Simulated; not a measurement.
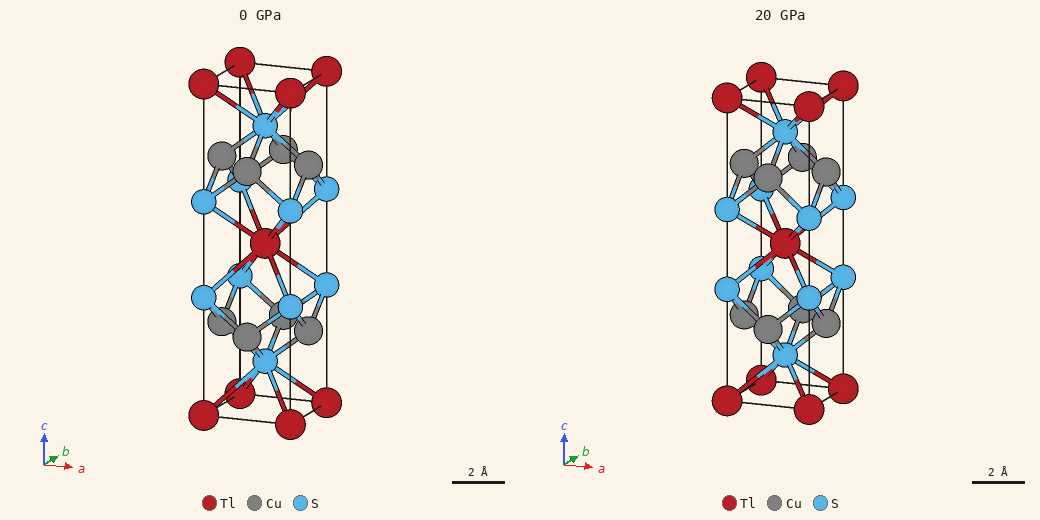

TlCu₂S₂, space group I4/mmm (No. 139), relaxed (cell and atoms) under a series of hydrostatic pressures; the conventional cell is drawn at the lowest and the highest, to one scale (sticks follow a distance rule). The start was a structure as deposited in the Crystallography Open Database.

Alike in all runs: unnamed code; functional LDA; potentials built-in PAW; cutoff 420 eV; k mesh 7 × 7 × 7 on the run's cell of 5 atoms; occupations fermi-dirac, width 0.05 eV; no spin polarisation; no spin-orbit coupling.

```tsv
pressure (GPa)	volume (Å³/atom)	a (Å)	c (Å)
0.0	17.581	3.640	13.272
2.0	17.041	3.610	13.078
5.0	16.385	3.572	12.842
10.0	?	?	?
20.0	14.369	3.441	12.132
```

> What equation of state do the given rows imply, and what volume does it predict for the missing row?

The fit gives V0 = 17.58 Å³/atom, B0 = 59 GPa and B0′ = 5.1, which puts the volume at 10.0 GPa at 15.54 Å³/atom. The run gave volume 15.535 Å³/atom; a 3.522 Å; c 12.526 Å.

> Which axis yields most up to 20 GPa?

The c axis: a −5.4 %, c −8.6 %, against −18.3 % in volume.

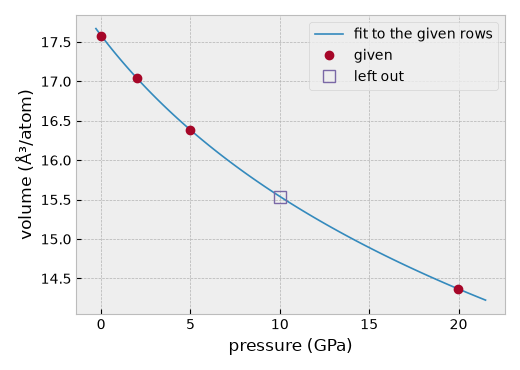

Volume against pressure, with the fit. The structure was kept in its own symmetry, so a change to another phase within this range wouldn't be seen.

Caveat: the plane-wave basis is chosen anew once the cell has moved, so the energies of steps on either side of that aren't comparable; an odd number of electrons without spin polarisation forces a metal, and a magnetic or distorted state may lie lower; the run has no spin polarisation, which matters if the crystal is magnetic; spin-orbit coupling is left out, which matters for Tl, in volumes and forces too.

Time and hardware: 5 timed runs behind this (LDA cell relaxation; inputs of 5 atoms) took 29 to 41 s of wall time each (median 29 s), on 2 threads of Arm Neoverse V1. Launch command: `dft run input.yaml --threads 2 --pin off --max-ram 5632MiB --backend cpu --events-out ev --progress --plain --runs-dir out`. The hosts were shared with other jobs. The program was a development build.
